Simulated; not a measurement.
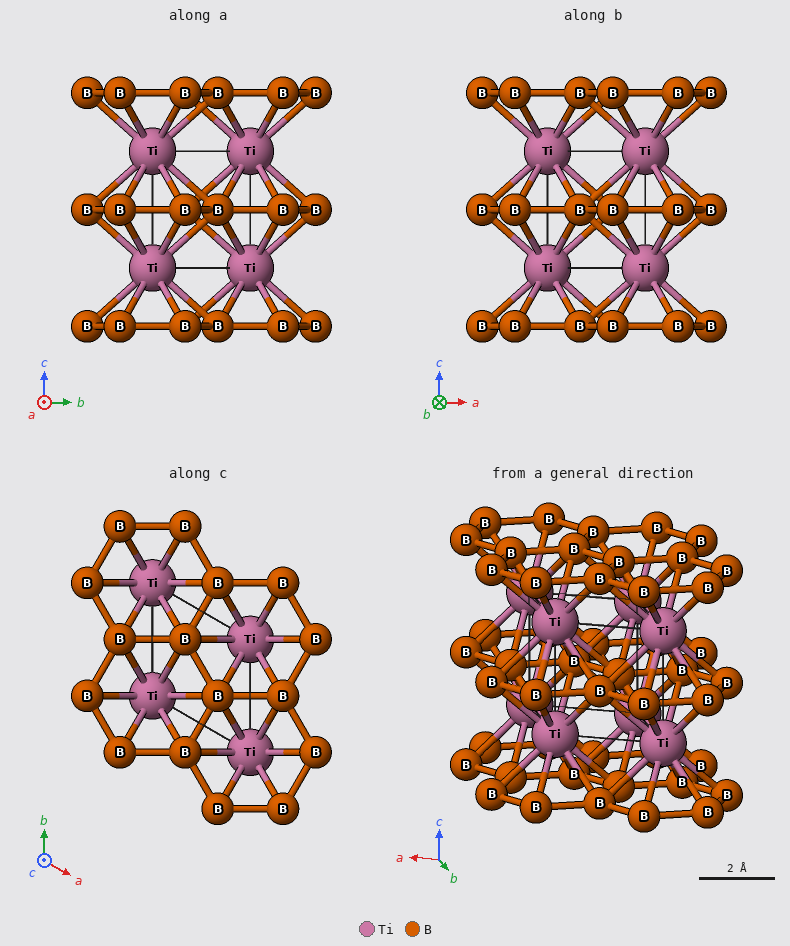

Ball-and-stick representation of a periodic structure, projected along the a axis, along the b axis, along the c axis and from a general direction. The conventional unit cell is drawn as a box. Some atoms of the next cells are drawn as well.

Cell parameters: a = 3.03 Å, b = 3.03 Å, c = 3.13 Å, α = 90.00°, β = 90.00°, γ = 120.00°.

The composition is TiB2.

Determine the space group.

Answer. P6/mmm (No. 191), with Ti on 1a and B on 2d.

Give the prototype.

Answer. AlB₂ type.

Which atoms are bonded to Ti?

Answer. Each Ti has twelve B at about 2.3 Å. Not all metal-metal contacts are counted.

What extended units do the bonds make?

Answer. The bonds build a three-dimensional framework.

The initial geometry was a structure as deposited in the Crystallography Open Database. The cell was then strained or its atoms displaced on purpose. A calculation with the program used it as input.

Run time: the run behind this (3 atoms in its input) needed 21 s of wall time on one thread of Arm Neoverse V2, with a peak memory of 0.5 GiB. The host was shared, so the time is rough. The program was a development build.
